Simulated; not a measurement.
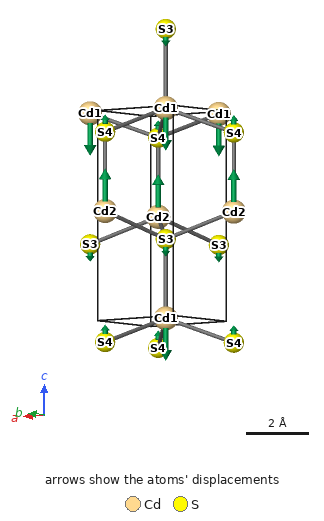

Phonons of crystalline CdS, space group P6₃mc (No. 186), at the zone centre. The optical levels lie at 43 (×2), 129, 211, 219 (×2), 232 (×2), 280 cm⁻¹. One mode is drawn. Displacements are drawn as green arrows; their common scale and sign are arbitrary. The picture is a ball-and-stick view of the cell of the calculation, seen from a free direction.

Level of theory: DFT PBE, scalar-relativistic, plane waves, PAW. Set-up: plane-wave cutoff 420 eV; k-point mesh 12 × 12 × 4; occupations fixed; no spin polarisation.

Frequencies are those without the non-analytic (LO–TO) term.

**Which of these frequencies is the drawn mode's?**

The level at 129 cm⁻¹. This is the B₁ mode, optical level 2 of 6, counted from below, silent by symmetry (neither infrared- nor Raman-active). All motion is along c; atoms of one kind move against one another, with no net shift of any sublattice; the kinetic energy is shared as Cd 98 %, S 2 %.

Cost: a run of the PBE phonon calculation behind this took 40 min (wall time) on one thread of Intel Xeon at 2.5 GHz (Skylake/Cascade Lake), with a peak memory of 2 GiB. The host was shared with other jobs. The program was a development build.
